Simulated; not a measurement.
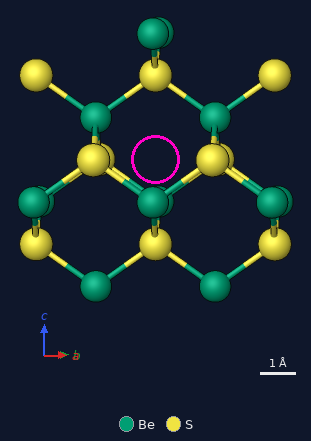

Perfect BeS. The picture is a ball-and-stick view of the atoms within 4.6 Å of one point, in a slice 5.0 Å thick across the line of sight, seen from a free direction.

Method: DFT PBE, scalar-relativistic, plane waves, PAW. (plane-wave cutoff 420 eV; k-point mesh 2 × 2 × 2; occupations gaussian; smearing width 0.01 eV; mesh shifted by (0.5, 0.5, 0.5); collinear spin) The cell is small and the k-mesh coarse, so the numbers are rough. The axes drawn are those of the host's conventional cell.

An extra lithium atom is put between the host's atoms (an interstitial) at the ringed place, in charge state 0. The supercell has 32 sites, and the atoms are relaxed at the host's cell.

Question: Predict the relaxed surroundings of the defect.

Answer: The Li atom starts with 4 Be at 2.11 Å, 6 S at 2.44 Å around its place and ends with 4 Be at 2.25 Å, 6 S at 2.44 Å. Of the host's atoms, a beryllium atom moves furthest from its site, by 0.14 Å. Relaxing the atoms from the host's sites lowers the energy by 0.45 eV. At a tolerance of 0.02 Å the relaxed supercell has space group I-43m.

The relaxed defect, seen from the same direction:

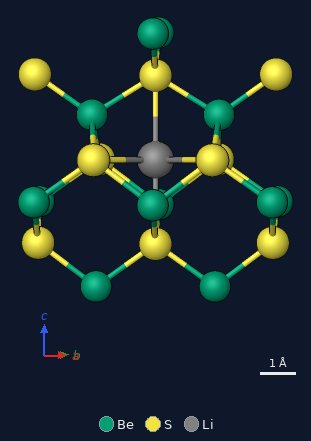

Wall-clock times, where recorded: PBE single point (32 atoms), 4.5 s; PBE relaxation (33 atoms), 42 s. They ran on 4 threads of Arm Neoverse V1. Launch command: `dft run input.yaml --threads 4 --pin off --max-ram 6144MiB --backend cpu --events-out ev --progress --plain --runs-dir out`. The times give a sense of scale, and aren't a controlled comparison. The machines were shared, and the program was a development build.
